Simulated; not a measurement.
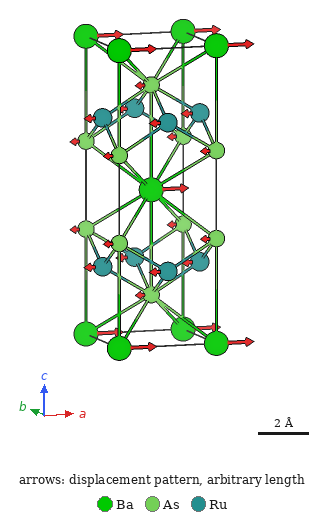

The lowest optical mode of solid BaAs₂Ru₂, space group I4/mmm (No. 139), at the zone centre. Displacements are drawn as red arrows; their common scale and sign are arbitrary. A ball-and-stick model of the conventional cell (2 times the calculation's cell), seen slightly off an axis. Lengths and directions refer to the drawn axes.

Method: DFT PBEsol, scalar-relativistic, plane waves, PAW. (plane-wave cutoff 420 eV; k-point mesh 12 × 12 × 12; occupations fermi dirac; smearing width 0.15 eV; no spin polarisation)

The frequencies depend somewhat on the k-mesh and the smearing.

Is the structure stable against all modes at this point?

Yes: this softest mode has a real frequency, and so have all others here. That speaks for this wave vector alone: the rest of the zone wasn't checked in this run. This is the E_u mode (doubly degenerate; one member of the set is drawn) at 81 cm⁻¹, the lowest optical level, infrared-active by symmetry. The Ba sublattice moves against the Ru and As sublattices, along a; the kinetic energy is shared as Ba 72 %, Ru 18 %, As 10 %. The crystal is a metal, so free carriers screen the infrared response.

Run time: the PBEsol phonon run behind this needed 11 min of wall time on 2 threads of Arm Neoverse V2, with a peak memory of 4.1 GiB. Launch command: `dft run input.yaml --threads 2 --pin off --max-ram 7168MiB --backend cpu --events-out ev --progress --plain --runs-dir out`. The host was shared, so the time is rough. The program was a development build.
